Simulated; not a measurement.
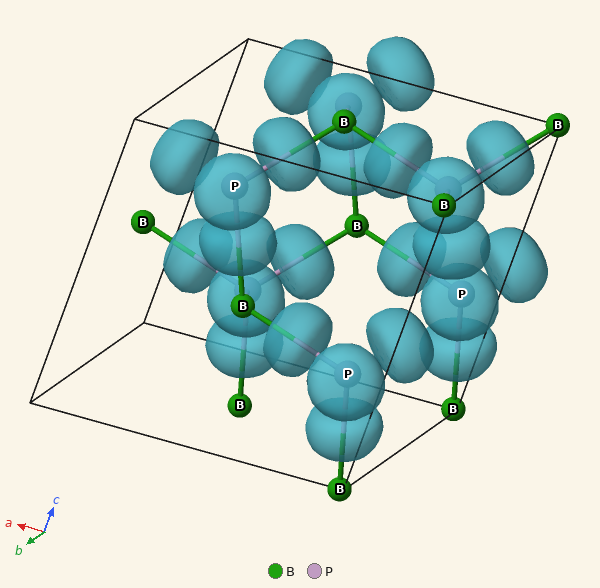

Figure. BP. Isosurface of the ELF at 0.8 (cyan), seen at an oblique angle. Core shells and regions of very low density are left out. Sticks mark near contacts.

Space group Cm; not relaxed (largest force 0.4 eV/Å).

The calculation used DFT PBE, scalar-relativistic, plane waves, PAW.

In a PAW calculation such maps are meaningful between the atoms, not at the nuclei.

Where are the electrons localised?

Answer. The surface consists of 16 regions between bonded B–P atoms (shared pairs), counted in one cell of 8 atoms. Any copies at cell faces, edges or corners count once. Along the contacts the grid gives the following. B–P (1.96 Å): the ELF peaks at about 0.95 between the atoms; a shared electron pair.

Does the calculation give a band gap?

Answer. It is gapped, with a Kohn–Sham gap of 1.2 eV on the k-point mesh (the band edges may lie off the mesh, which would make the gap smaller).

Cost: the PBE single point behind this (4 atoms in its input) took 14 s of wall time on 2 threads of AMD EPYC 7R43 (Zen 3), with a peak memory of 0.6 GiB. The host was shared, and the program was a development build.
